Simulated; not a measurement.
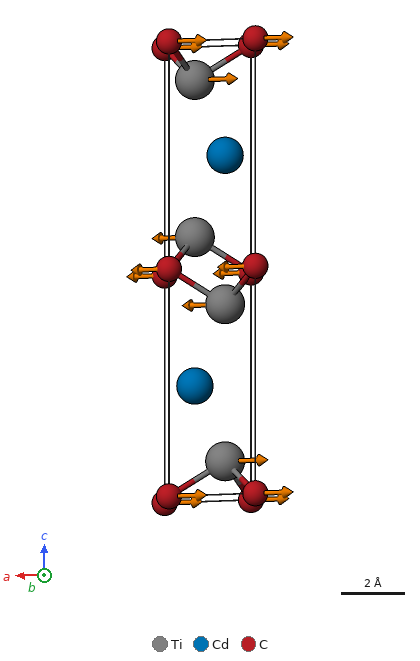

The lowest optical mode of crystalline Ti$_{2}$CdC, space group P6₃/mmc (No. 194), at the zone centre. Displacements are drawn as orange arrows; their common scale and sign are arbitrary. Style: ball-and-stick. Shown: the cell of the calculation, from a free direction. Only the shorter bonds are drawn.

The calculation used DFT PBE, scalar-relativistic, plane waves, PAW.

Input file:
```yaml
crystal:
  lattice:
    - [3.104376264, 0.0, 0.0]
    - [-1.552188132, 2.6884687075, 0.0]
    - [0.0, 0.0, 14.5423287595]
  atoms:
    - { symbol: Ti, position: [0.6666666667, 0.3333333333, 0.5773366409] }
    - { symbol: Ti, position: [0.3333333333, 0.6666666667, 0.4226633591] }
    - { symbol: Ti, position: [0.3333333333, 0.6666666667, 0.0773366409] }
    - { symbol: Ti, position: [0.6666666667, 0.3333333333, 0.9226633591] }
    - { symbol: Cd, position: [0.6666666667, 0.3333333333, 0.25] }
    - { symbol: Cd, position: [0.3333333333, 0.6666666667, 0.75] }
    - { symbol: C, position: [0.0, 0.0, 0.5] }
    - { symbol: C, position: [0.0, 0.0, 0.0] }
basis:
  ecutwfc: 420
kpoints:
  mp_grid: { grid: [15, 15, 4] }
hamiltonian:
  xc: pbe
scf:
  occupations: { method: fermi_dirac, width: 0.15 }
output:
  eigenvalues: true
phonons:
  method: dfpt
  eigenvectors: true
```

The frequencies depend somewhat on the k-mesh and the smearing.

Is this crystal at a minimum with respect to the drawn distortion?

Yes: this softest mode has a real frequency, and so have all others here. That speaks for this wave vector alone: the rest of the zone wasn't checked in this run. This is the E₂u mode (doubly degenerate; one member of the set is drawn) at 53 cm⁻¹, the lowest optical level, silent by symmetry (neither infrared- nor Raman-active). The Cd atoms stay at rest; all motion is along a; atoms of one kind move against one another, with no net shift of any sublattice; the kinetic energy is shared as Ti 89 %, C 11 %.

Run time: the PBE phonon run behind this took 21 min of wall time on 2 threads (processor not recorded). The program was a development build.
